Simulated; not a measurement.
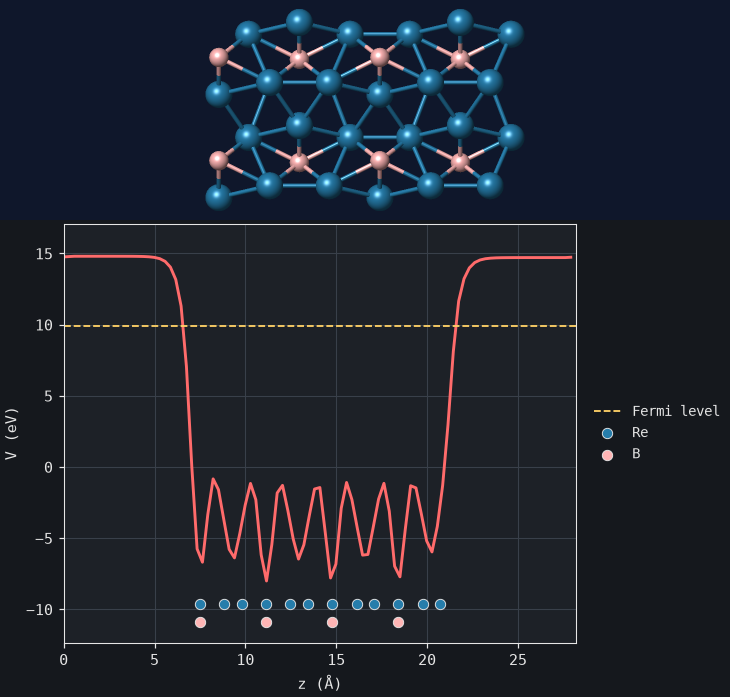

Plane-averaged electrostatic potential energy of an electron across the slab; circles at the bottom mark the heights of the atoms. The structure is drawn too.

Input of the run:

```
crystal:
  lattice:
    - [2.8811395903, 0.0, 0.0]
    - [-1.4405697951, 4.6631654736, 0.0]
    - [0.0, 0.0, 28.1980641635]
  atoms:
    - { symbol: Re, position: [0.4244663048, 0.8489326096, 0.2659757052] }
    - { symbol: B, position: [0.7454673202, 0.4909346404, 0.2659757052] }
    - { symbol: Re, position: [0.1330637304, 0.2661274609, 0.3136894304] }
    - { symbol: Re, position: [0.8669362696, 0.7338725391, 0.3472025587] }
    - { symbol: Re, position: [0.5755336952, 0.1510673904, 0.3949162839] }
    - { symbol: B, position: [0.2545326798, 0.5090653596, 0.3949162839] }
    - { symbol: Re, position: [0.8669362696, 0.7338725391, 0.4426300091] }
    - { symbol: Re, position: [0.1330637304, 0.2661274609, 0.4761431374] }
    - { symbol: Re, position: [0.4244663048, 0.8489326096, 0.5238568626] }
    - { symbol: B, position: [0.7454673202, 0.4909346404, 0.5238568626] }
    - { symbol: Re, position: [0.1330637304, 0.2661274609, 0.5715705878] }
    - { symbol: Re, position: [0.8669362696, 0.7338725391, 0.6050837161] }
    - { symbol: Re, position: [0.5755336952, 0.1510673904, 0.6527974413] }
    - { symbol: B, position: [0.2545326798, 0.5090653596, 0.6527974413] }
    - { symbol: Re, position: [0.8669362696, 0.7338725391, 0.7005111666] }
    - { symbol: Re, position: [0.1330637304, 0.2661274609, 0.7340242948] }
basis:
  ecutwfc: 420
kpoints:
  mp_grid: { grid: [13, 8, 1] }
hamiltonian:
  xc: pbesol
scf:
  occupations: { method: gaussian, width: 0.1 }
output:
  forces: true
  eigenvalues: true
  write_density: true
  write_potential: true
  elf: true
  volumetric_format: npy
efield:
  axis: 3
  dipole_correction: true
  ramp_width: 0.04
```

Launched with:
```bash
dft run input.yaml --threads 4 --pin off --max-ram 10240MiB --backend cpu --events-out ev --progress --plain --runs-dir out
```

Q: What is the work function?

A: The work function is 4.82 eV at the right face and 4.91 eV at the left.

Q: Do the two faces differ, and what does that say about the slab's dipole?

A: The vacuum levels differ by 0.09 eV, so the slab carries a dipole along its normal.

Q: How thick are slab and vacuum?

A: The outermost atoms are 13.2 Å apart, which leaves 15.0 Å of vacuum in a cell 28.2 Å high.

The atoms aren't at rest in this cell (largest force 2.4 eV/Å), so the relaxed material can differ. Spin-orbit coupling is left out, which matters for Re.

The PBEsol single point behind this (16 atoms in its input) took 95 s on 4 threads of Intel Xeon Platinum 8488C (Sapphire Rapids), with a peak memory of 2.1 GiB. The host was shared, so the time is rough. The program was a development build.
